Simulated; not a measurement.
# GaP: 8 runs along one coordinate

System: GaP (P2₁/m, 8 atoms in the cell).
Method: DFT PBE, scalar-relativistic, plane waves, PAW, no spin polarisation.

The 8 runs differ only in the geometry, by a shift of atoms along one path in a fixed cell. The shift s is measured from run 5: Ga3 moves along the Cartesian direction (0.66, 0.38, −0.64), and Ga1, Ga2, Ga4, P5, P6, P7 and P8 with it in fixed proportion. The structure derives from a Materials Project entry.

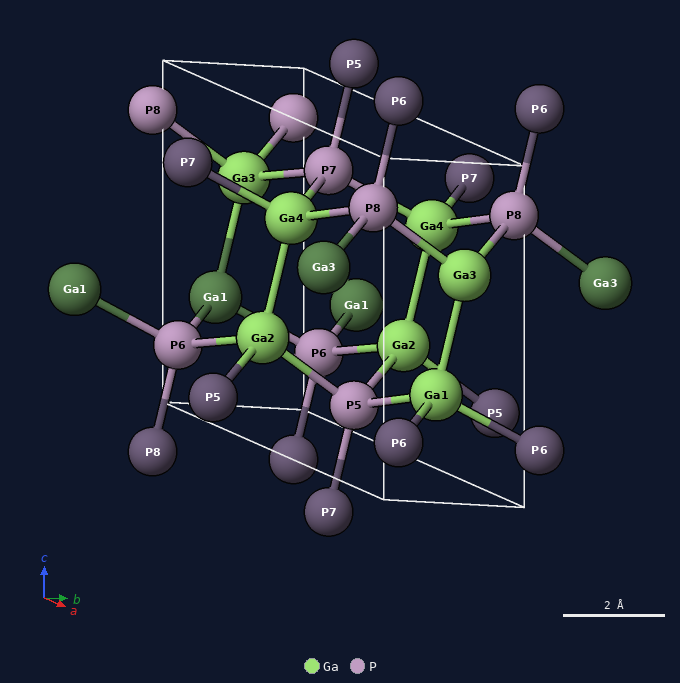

Figure 1. The structure of run 5 (ball-and-stick view of the cell of the calculation, set on other vectors, seen at an oblique angle; neighbours outside the cell are drawn fainter; atoms are numbered from 1 in the order of the input).

## Input of run 5
```yaml
crystal:
  lattice:
    - [-1.9422824023, 3.3641318034, 0.0]
    - [-5.8268472068, -3.3641318034, 0.0]
    - [1.9422824023, 1.1213772678, 6.4350460282]
  atoms:
    - { symbol: Ga, position: [0.5, 0.919022798, 0.2955337302] }
    - { symbol: Ga, position: [0.0, 0.4521470826, 0.3179759114] }
    - { symbol: Ga, position: [0.5, 0.0478529174, 0.6820240886] }
    - { symbol: Ga, position: [0.0, 0.580977202, 0.7044662698] }
    - { symbol: P, position: [0.5, 0.5468093819, 0.1583606113] }
    - { symbol: P, position: [0.0, 0.0682014215, 0.1866717989] }
    - { symbol: P, position: [0.5, 0.4317985785, 0.8133282011] }
    - { symbol: P, position: [0.0, 0.9531906181, 0.8416393887] }
basis:
  ecutwfc: 420
kpoints:
  mp_grid: { grid: [8, 4, 4] }
hamiltonian:
  xc: pbe
scf:
  occupations: { method: gaussian, width: 0.05 }
output:
  forces: true
  stress: true
  eigenvalues: true
```

Command:
```bash
dft run input.yaml --threads 2 --pin off --max-ram 5120MiB --backend cpu --events-out ev --progress --plain --runs-dir out
```

Run 4 differs from it as follows:
```diff
-    - { symbol: Ga, position: [0.5, 0.919022798, 0.2955337302] }
-    - { symbol: Ga, position: [0.0, 0.4521470826, 0.3179759114] }
-    - { symbol: Ga, position: [0.5, 0.0478529174, 0.6820240886] }
-    - { symbol: Ga, position: [0.0, 0.580977202, 0.7044662698] }
-    - { symbol: P, position: [0.5, 0.5468093819, 0.1583606113] }
-    - { symbol: P, position: [0.0, 0.0682014215, 0.1866717989] }
-    - { symbol: P, position: [0.5, 0.4317985785, 0.8133282011] }
-    - { symbol: P, position: [0.0, 0.9531906181, 0.8416393887] }
+    - { symbol: Ga, position: [0.5, 0.9245435121, 0.2992740937] }
+    - { symbol: Ga, position: [0.0, 0.4466263685, 0.3142355479] }
+    - { symbol: Ga, position: [0.5, 0.0533736315, 0.6857644521] }
+    - { symbol: Ga, position: [0.0, 0.5754564879, 0.7007259063] }
+    - { symbol: P, position: [0.5, 0.5503747218, 0.1630791426] }
+    - { symbol: P, position: [0.0, 0.0646360816, 0.1819532676] }
+    - { symbol: P, position: [0.5, 0.4353639184, 0.8180467324] }
+    - { symbol: P, position: [0.0, 0.9496252782, 0.8369208574] }
```

## Results, with one run withheld

```tsv
run	shift s of Ga3 (Å)	free energy per atom, from the lowest run given (meV)	pressure (GPa)	gap on the mesh (eV)	force along the path (eV/Å)
1	−0.4125	85.36	−0.88	0.37	4.930
2	−0.2625	19.06	−0.27	0.69	2.224
3	−0.0750	0.00	−0.03	0.80	−0.527
4	−0.0375	?	?	?	?
5	0.0000	10.04	−0.16	0.74	−1.630
6	0.0750	30.94	−0.41	0.62	−2.853
7	0.1125	45.85	−0.56	0.55	−3.515
8	0.1500	63.95	−0.71	0.46	−4.210
```

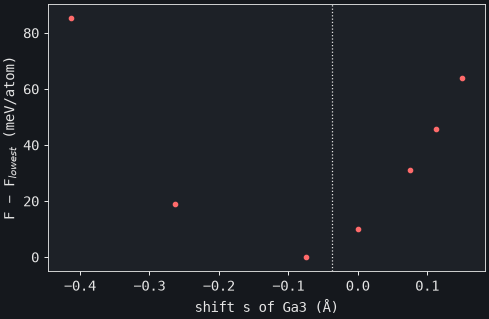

Figure 2. Free energy per atom of the runs given; the dotted line marks run 4.

Fit the runs given and predict run 4.

A cubic polynomial in the coordinate, fitted to the 7 runs given, misses them by at most 0.73 meV per atom. With x = s + 0.0589, it reads F = 0.69127 + 103.69 x + 951.87 x² − 49.855 x³ (meV per atom). At run 4 it gives 3.35 meV per atom, and the run itself gives 3.73. The slope of the fit gives a force −dF/ds of −1.155 eV/Å along the path (summed over the atoms that move), and the printed forces give −1.067 eV/Å. The fit has its minimum at s = −0.1131 Å. The gap on the mesh lies between 0.37 eV (run 1) and 0.80 eV (run 3); run 4 has 0.77 eV. These are gaps of this functional on this mesh, which can miss the band edges; they aren't the measured gap.

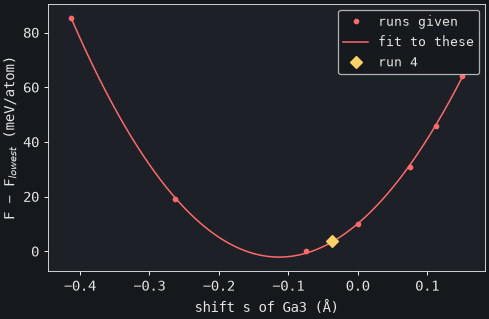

Figure 3. The fit and the withheld run.

## Output, shortened to warnings, some set-up lines, iterations and results (run 4)
```
Basis set: ecut = 420 eV, 3299 PW (Γ), exchange–correlation on 54×90×96 points (8 copies of the dense FFT grid, shifted against one another)
Symmetry: 4 space group operations
k-points: 50 of 128
Initial density: superposition of atomic densities (neutral atoms: chi_scale 0, normalization atom), corrected by the library's trained network
[...]
SCF iter   1: F=—  HF=-18157.160292 eV  |F-HF|=—  |Δ(HF+E_count)|=         —  Δρ=2.70e-3  dr2=4.08e-2  ethr=1.77e-3  ⟨swp⟩=7.9  Hψ=9626  notcnv=0
SCF iter   2: F=—  HF=-18157.146386 eV  |F-HF|=—  |Δ(HF+E_count)|=   1.39e-2  Δρ=1.08e-3  dr2=2.16e-3  ethr=5.66e-5  ⟨swp⟩=2.6  Hψ=4723  notcnv=0  defer=137
SCF iter   3: F=—  HF=-18157.145945 eV  |F-HF|=—  |Δ(HF+E_count)|=   4.41e-4  Δρ=4.83e-4  dr2=4.80e-4  ethr=3.00e-6  ⟨swp⟩=2.0  Hψ=3859  notcnv=0  defer=87
SCF iter   4: F=—  HF=-18157.145983 eV  |F-HF|=—  |Δ(HF+E_count)|=   3.75e-5  Δρ=2.47e-4  dr2=1.14e-4  ethr=6.67e-7  ⟨swp⟩=2.0  Hψ=3859  notcnv=0  defer=87
SCF iter   5: F=—  HF=-18157.146106 eV  |F-HF|=—  |Δ(HF+E_count)|=   1.23e-4  Δρ=6.62e-5  dr2=9.15e-6  ethr=1.58e-7  ⟨swp⟩=3.0  Hψ=4619  notcnv=0  defer=87
SCF iter   6: F=—  HF=-18157.146118 eV  |F-HF|=—  |Δ(HF+E_count)|=   1.18e-5  Δρ=1.53e-5  dr2=3.33e-7  ethr=1.27e-8  ⟨swp⟩=2.0  Hψ=3924  notcnv=0  defer=87
SCF iter   7: F=—  HF=-18157.146118 eV  |F-HF|=—  |Δ(HF+E_count)|=   4.88e-7  Δρ=1.17e-5  dr2=1.64e-7  ethr=1.39e-10  ⟨swp⟩=12.1  Hψ=10708  notcnv=0
SCF iter   8: F=-18157.146118 eV  HF=-18157.146118 eV  |F-HF|=2.85e-8  |Δ(HF+E_count)|=   1.12e-7  Δρ=5.68e-6  dr2=3.62e-8  ethr=1.39e-10  ⟨swp⟩=5.0  Hψ=8059  notcnv=0
SCF 1 converged in 8 iterations: F = -18157.146118 eV  dr2 = 3.62e-8
SCF converged after 8 iterations
Free energy (F): -18157.146118 eV
Harris-Foulkes:  -18157.146118 eV  (|F-HF|=2.85e-8)
Internal energy: -18157.146118 eV  (E = F + TS)
E sigma→0 (E₀):  -18157.146118 eV
Fermi energy:    7.369794 eV
--- Per-component energies (eV) ---
  E_band       = -253.118375
  E_kinetic    = 742.149966
  E_local      = -9043.713733  (includes V_loc(G=0)·N_el)
  E_nonlocal   = 1830.713665
  E_hartree    = 4180.757510
  E_xc         = -521.927737
  E_vxc        = -474.339555  (∫ρ·V_xc dr)
  E_paw        = -10229.390198  (= ΣΔE_a)
  E_vpaw       = -1669.423574  (= ΣTr[D̂ρ^β])
  E_aug_tail   = -0.000433  (compensation charges beyond the density's cutoff)
  E_ewald      = -5115.735158
  E_smearing   = -0.000000  (= −TS)
  E_closure    = 0.000000  (closes the sum)
  Σ components = -18157.146118   (vs F -18157.146118, Δ=0.00e0)
--- Forces (eV/Å), atoms counted from 1 ---
  atom   1  Ga    -0.15704557    -0.09067030     0.11262283
  atom   2  Ga     0.10471602     0.06045782    -0.14018193
  atom   3  Ga    -0.10471602    -0.06045782     0.14018193
  atom   4  Ga     0.15704557     0.09067030    -0.11262283
  atom   5  P      0.00051214     0.00029569     0.08750050
  atom   6  P      0.05596315     0.03231034    -0.05617235
  atom   7  P     -0.05596315    -0.03231034     0.05617235
  atom   8  P     -0.00051214    -0.00029569    -0.08750050
  max |Σ_I F_I| component: 2.78e-17 eV/Å
--- Stress (GPa, compression-positive) ---
       -0.070711       0.037692      -0.028503
        0.037692      -0.114234      -0.016456
       -0.028503      -0.016456      -0.055191
  P = ⅓ Tr σ = -0.0800 GPa (-0.800 kbar)
```

Time and hardware: 8 timed runs behind this (PBE single point; inputs of 8 atoms) took 17 to 21 s of wall time each (median 20 s), on 2 threads of Intel Xeon Platinum 8259CL (Skylake/Cascade Lake). The hosts were shared, and the program was a development build.
